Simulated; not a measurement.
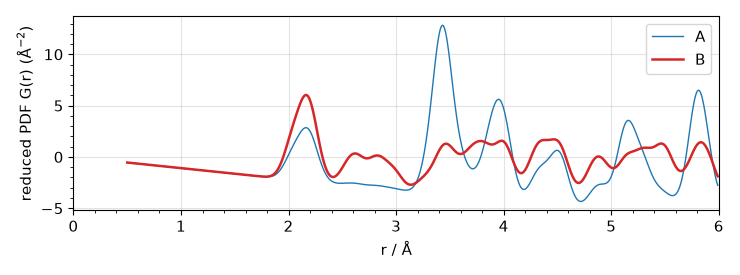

Two calculated pair distribution functions of the same structure of HfO2, one with X-ray weights (atomic numbers) and one with neutron weights (tabulated coherent scattering lengths, natural isotope mix where the element has one), both with peak width σ = 0.08 Å. Basis of the simulation: the input geometry of an electronic-structure calculation (not necessarily at equilibrium).

### Tell the X-ray curve from the neutron curve.

Curve B is the neutron PDF and A the X-ray PDF. The weight that changes most is that of Hf–Hf (first at 3.32 Å): 0.67 for X-rays, 0.16 for neutrons.

### Give the weight with which each partial g(r) enters the total (Faber–Ziman weights, summing to 1).

```csv
pair,X-ray,neutron
Hf–Hf,0.67,0.16
Hf–O,0.30,0.48
O–O,0.03,0.36
```

Scattering lengths used: Hf 7.70 fm, O 5.80 fm.

The calculation behind this (12 atoms in its input) needed 17 s (wall time) on 2 threads of AMD EPYC 7R43 (Zen 3), with a peak memory of 0.68 GiB. The host was shared, and the program was a development build.
